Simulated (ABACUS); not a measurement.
Geometry relaxation, with input and output: GaN (part 2 of 4)

Continued. System: GaN (P6₃mc, 4 atoms in the cell). Method: Kohn-Sham DFT of a periodic cell, PBEsol, PseudoDojo NC SR 0.4.1 PBE standard, no spin polarisation (ABACUS 3.10.1); cutoff 1142.88 eV, 8×8×4 k-mesh, fermi-dirac of 0.05 eV. The structure derives from an entry of the Crystallography Open Database.

Geometry of the input (Å; fractional positions):
```
3.1800  0.0000  0.0000
-1.5900  2.7540  0.0000
0.0000  0.0000  5.1660
Ga 0.6667  0.3333  0.5000
Ga 0.3333  0.6667  0.0000
N  0.6667  0.3333  0.8750
N  0.3333  0.6667  0.3750
```

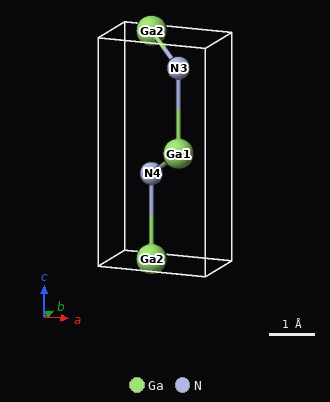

*The input geometry (ball-and-stick view of the cell of the calculation, seen slightly off an axis; atoms are numbered from 1 in the order of the input).*

**Log, continued**
```
 PW ALGORITHM --------------- ION=   1  ELEC=   6--------------------------------

 Density error is 5.18347654564e-06
                          Error Threshold = 3.8245885247e-08
----------------------------------------------------------
     Energy           Rydberg                 eV
----------------------------------------------------------
 E_KohnSham     -346.5285228491      -4714.7624302708
 E_Harris       -346.5214610048      -4714.6663489498
 E_Fermi        0.8567573710         11.6567820493
----------------------------------------------------------

 PW ALGORITHM --------------- ION=   1  ELEC=   7--------------------------------

 Density error is 5.40664400243e-07
                          Error Threshold = 1.43985459601e-08
----------------------------------------------------------
     Energy           Rydberg                 eV
----------------------------------------------------------
 E_KohnSham     -346.5285230793      -4714.7624334028
 E_Harris       -346.5267824890      -4714.7387514564
 E_Fermi        0.8567403094         11.6565499145
----------------------------------------------------------

 PW ALGORITHM --------------- ION=   1  ELEC=   8--------------------------------

 Density error is 1.02838101757e-08
                          Error Threshold = 1.50184555623e-09
----------------------------------------------------------
     Energy           Rydberg                 eV
----------------------------------------------------------
 E_KohnSham     -346.5285231594      -4714.7624344923
 E_Harris       -346.5283899772      -4714.7606224558
 E_Fermi        0.8567370901         11.6565061129
----------------------------------------------------------

 PW ALGORITHM --------------- ION=   1  ELEC=   9--------------------------------

 Density error is 1.20441781936e-09
                          Error Threshold = 2.85661393771e-11
----------------------------------------------------------
     Energy           Rydberg                 eV
----------------------------------------------------------
 E_KohnSham     -346.5285231607      -4714.7624345102
 E_KS(sigma->0) -346.5285231607      -4714.7624345101
 E_Harris       -346.5284697115      -4714.7617072962
 E_band         1.8616496260         25.3290425928
 E_one_elec     -104.0501244732      -1415.6745704447
 E_Hartree      86.7098152764        1179.7475602866
 E_xc           -95.1812655976       -1295.0075549791
 E_Ewald        -234.0069483663      -3183.8278693728
 E_entropy(-TS) -0.0000000000        -0.0000000002
 E_descf        0.0000000000         0.0000000000
 E_exx          0.0000000000         0.0000000000
 E_Fermi        0.8567360403         11.6564918302
----------------------------------------------------------

 charge density convergence is achieved
 final etot is -4714.7624345 eV
 EFERMI = 11.65649183 eV

 STATE ENERGY(eV) AND OCCUPATIONS    NSPIN == 1
[... levels at 8 further k points ...]

------------------------------------------------------------------------------------------
 TOTAL-FORCE (eV/Angstrom)
------------------------------------------------------------------------------------------
                       Ga1         0.0000000000         0.0000000000        -0.1318251055
                       Ga2         0.0000000000         0.0000000000        -0.1318251055
                        N1         0.0000000000         0.0000000000         0.1318251055
                        N2         0.0000000000         0.0000000000         0.1318251055
------------------------------------------------------------------------------------------

----------------------------------------------------------------
 TOTAL-STRESS (KBAR)
----------------------------------------------------------------
        10.2900372943         0.0000000000         0.0000000000
         0.0000000000        10.2900372943         0.0000000000
         0.0000000000        -0.0000000000        31.1665975049
----------------------------------------------------------------
 TOTAL-PRESSURE: 17.248891 KBAR

 Largest gradient in force is 0.131825 eV/A.
 Threshold is 0.020000 eV/A.

 Largest gradient in stress is 31.166598 kbar.
 Threshold is 0.500000 kbar.

 Relaxation is not converged yet!
DIRECT COORDINATES
    atom                   x                   y                   z     mag                  vx                  vy                  vz
taud_Ga1            0.6666666667        0.3333333333        0.4987241080  0.0000        0.0000000000        0.0000000000        0.0000000000
taud_Ga2            0.3333333333        0.6666666667        0.9987241080  0.0000        0.0000000000        0.0000000000        0.0000000000
taud_N1            0.6666666667        0.3333333333        0.8762758920  0.0000        0.0000000000        0.0000000000        0.0000000000
taud_N2            0.3333333333        0.6666666667        0.3762758920  0.0000        0.0000000000        0.0000000000        0.0000000000

                          Volume (Bohr^3) = 310.911284
                             Volume (A^3) = 46.072244

 Lattice vectors: (Cartesian coordinate: in unit of a_0)
            +1.003632           +0.000000           +0.000000
            -0.501816           +0.869171           +0.000000
            +0.000000           +0.000000           +1.642400
 Reciprocal vectors: (Cartesian coordinate: in unit of 2 pi/a_0)
            +0.996381           +0.575261           -0.000000
            -0.000000           +1.150522           -0.000000
            +0.000000           -0.000000           +0.608865

 -------------------------------------------
 STEP OF RELAXATION : 2
 -------------------------------------------

[... set-up of the moved cell ...]

 PW ALGORITHM --------------- ION=   2  ELEC=   1--------------------------------
 Notice: Threshold on eigenvalues was too large.
 hsover_error=0.360000 > DRHO=0.001567
 Origin diag ethr = 0.010000
 New diag ethr = 0.000004

 Density error is 0.000119919081
                          Error Threshold = 0.000004352132
----------------------------------------------------------
     Energy           Rydberg                 eV
----------------------------------------------------------
 E_KohnSham     -346.4913047684      -4714.2560523053
 E_Harris       -346.5286556933      -4714.7642377085
 E_Fermi        0.8327947225         11.3307534907
----------------------------------------------------------

[... 4 further cycles ...]
 PW ALGORITHM --------------- ION=   2  ELEC=   6--------------------------------

 Density error is 0.000000000528
                          Error Threshold = 0.000000000028
----------------------------------------------------------
     Energy           Rydberg                 eV
----------------------------------------------------------
 E_KohnSham     -346.5285377760      -4714.7626333623
 E_KS(sigma->0) -346.5285377760      -4714.7626333621
 E_Harris       -346.5285170263      -4714.7623510479
 E_band         1.1714906329         15.9389477615
 E_one_elec     -106.2187086406      -1445.1796717134
 E_Hartree      87.4147299287        1189.3384161618
 E_xc           -95.1297177144       -1294.3062100469
 E_Ewald        -232.5948413498      -3164.6151677632
 E_entropy(-TS) -0.0000000000        -0.0000000005
 E_descf        0.0000000000         0.0000000000
 E_exx          0.0000000000         0.0000000000
 E_Fermi        0.8314039063         11.3118304651
----------------------------------------------------------

 charge density convergence is achieved
 final etot is -4714.76263336233 eV
 EFERMI = 11.31183046514 eV

 STATE ENERGY(eV) AND OCCUPATIONS    NSPIN == 1
[... levels at 8 further k points ...]

------------------------------------------------------------------------------------------
 TOTAL-FORCE (eV/Angstrom)
------------------------------------------------------------------------------------------
                       Ga1         0.0000000000         0.0000000000         0.0928265303
                       Ga2         0.0000000000         0.0000000000         0.0928265303
                        N1         0.0000000000         0.0000000000        -0.0928265303
                        N2         0.0000000000         0.0000000000        -0.0928265303
------------------------------------------------------------------------------------------

----------------------------------------------------------------
 TOTAL-STRESS (KBAR)
----------------------------------------------------------------
        -9.8799986351        -0.0000000000         0.0000000000
         0.0000000000        -9.8799986351        -0.0000000000
         0.0000000000         0.0000000000       -30.5986885043
----------------------------------------------------------------
 TOTAL-PRESSURE: -16.786229 KBAR

 Largest gradient in force is 0.092827 eV/A.
 Threshold is 0.020000 eV/A.

 Largest gradient in stress is 30.598689 kbar.
 Threshold is 0.500000 kbar.

 Relaxation is not converged yet!
DIRECT COORDINATES
    atom                   x                   y                   z     mag                  vx                  vy                  vz
taud_Ga1            0.6666666667        0.3333333333        0.4993538689  0.0000        0.0000000000        0.0000000000        0.0000000000
taud_Ga2            0.3333333333        0.6666666667        0.9993538689  0.0000        0.0000000000        0.0000000000        0.0000000000
taud_N1            0.6666666667        0.3333333333        0.8756461311  0.0000        0.0000000000        0.0000000000        0.0000000000
taud_N2            0.3333333333        0.6666666667        0.3756461311  0.0000        0.0000000000        0.0000000000        0.0000000000

                          Volume (Bohr^3) = 308.107230
                             Volume (A^3) = 45.656726

 Lattice vectors: (Cartesian coordinate: in unit of a_0)
            +1.001820           -0.000000           +0.000000
            -0.500910           +0.867601           +0.000000
            +0.000000           +0.000000           +1.633482
 Reciprocal vectors: (Cartesian coordinate: in unit of 2 pi/a_0)
            +0.998184           +0.576302           -0.000000
            +0.000000           +1.152603           -0.000000
            -0.000000           -0.000000           +0.612189

 -------------------------------------------
 STEP OF RELAXATION : 3
 -------------------------------------------

[... set-up of the moved cell ...]

 PW ALGORITHM --------------- ION=   3  ELEC=   1--------------------------------
 Notice: Threshold on eigenvalues was too large.
 hsover_error=0.360000 > DRHO=0.000626
 Origin diag ethr = 0.010000
 New diag ethr = 0.000002

 Density error is 0.000264427940
                          Error Threshold = 0.000001737636
----------------------------------------------------------
     Energy           Rydberg                 eV
----------------------------------------------------------
 E_KohnSham     -346.5287269019      -4714.7652065519
 E_Harris       -346.4716162463      -4713.9881762194
 E_Fermi        0.8423626425         11.4609317197
----------------------------------------------------------

[... 3 further cycles ...]
 PW ALGORITHM --------------- ION=   3  ELEC=   5--------------------------------

 Density error is 0.000000003666
                          Error Threshold = 0.000000000179
----------------------------------------------------------
     Energy           Rydberg                 eV
----------------------------------------------------------
 E_KohnSham     -346.5288003921      -4714.7662064373
 E_KS(sigma->0) -346.5288003921      -4714.7662064371
 E_Harris       -346.5285363468      -4714.7626139170
 E_band         1.5141646441         20.6012668694
 E_one_elec     -105.1345299636      -1430.4286640571
 E_Hartree      87.0610168052        1184.5259022246
 E_xc           -95.1551517969       -1294.6522584927
 E_Ewald        -233.3001354368      -3174.2111861118
 E_entropy(-TS) -0.0000000000        -0.0000000003
 E_descf        0.0000000000         0.0000000000
 E_exx          0.0000000000         0.0000000000
 E_Fermi        0.8449267767         11.4958185553
----------------------------------------------------------

 charge density convergence is achieved
 final etot is -4714.76620643730 eV
 EFERMI = 11.49581855530 eV

 STATE ENERGY(eV) AND OCCUPATIONS    NSPIN == 1
[... levels at 8 further k points ...]

------------------------------------------------------------------------------------------
 TOTAL-FORCE (eV/Angstrom)
------------------------------------------------------------------------------------------
                       Ga1         0.0000000000         0.0000000000        -0.0102920787
                       Ga2         0.0000000000         0.0000000000        -0.0102920787
                        N1         0.0000000000         0.0000000000         0.0102920787
                        N2         0.0000000000         0.0000000000         0.0102920787
------------------------------------------------------------------------------------------

----------------------------------------------------------------
 TOTAL-STRESS (KBAR)
----------------------------------------------------------------
         0.0791054425         0.0000000000        -0.0000000000
         0.0000000000         0.0791054425         0.0000000000
        -0.0000000000         0.0000000000        -1.1749288919
----------------------------------------------------------------
 TOTAL-PRESSURE: -0.338906 KBAR

 Largest gradient in force is 0.010292 eV/A.
 Threshold is 0.020000 eV/A.

 Largest gradient in stress is 1.174929 kbar.
 Threshold is 0.500000 kbar.

 Relaxation is not converged yet!
DIRECT COORDINATES
    atom                   x                   y                   z     mag                  vx                  vy                  vz
taud_Ga1            0.6666666667        0.3333333333        0.4992560155  0.0000        0.0000000000        0.0000000000        0.0000000000
taud_Ga2            0.3333333333        0.6666666667        0.9992560155  0.0000        0.0000000000        0.0000000000        0.0000000000
taud_N1            0.6666666667        0.3333333333        0.8757439845  0.0000        0.0000000000        0.0000000000        0.0000000000
taud_N2            0.3333333333        0.6666666667        0.3757439845  0.0000        0.0000000000        0.0000000000        0.0000000000

                          Volume (Bohr^3) = 308.045238
                             Volume (A^3) = 45.647540

 Lattice vectors: (Cartesian coordinate: in unit of a_0)
            +1.001870           -0.000000           +0.000000
            -0.500935           +0.867645           +0.000000
            +0.000000           +0.000000           +1.632989
 Reciprocal vectors: (Cartesian coordinate: in unit of 2 pi/a_0)
            +0.998134           +0.576273           -0.000000
            +0.000000           +1.152545           -0.000000
            -0.000000           -0.000000           +0.612374

 -------------------------------------------
 STEP OF RELAXATION : 4
 -------------------------------------------

[... set-up of the moved cell ...]

 PW ALGORITHM --------------- ION=   4  ELEC=   1--------------------------------
 Notice: Threshold on eigenvalues was too large.
 hsover_error=0.360000 > DRHO=0.000022
 Origin diag ethr = 0.010000
 New diag ethr = 0.000000

 Density error is 0.000028541448
                          Error Threshold = 0.000000061475
```

The command was `OMP_NUM_THREADS=1 mpirun -np 4 abacus > log`.
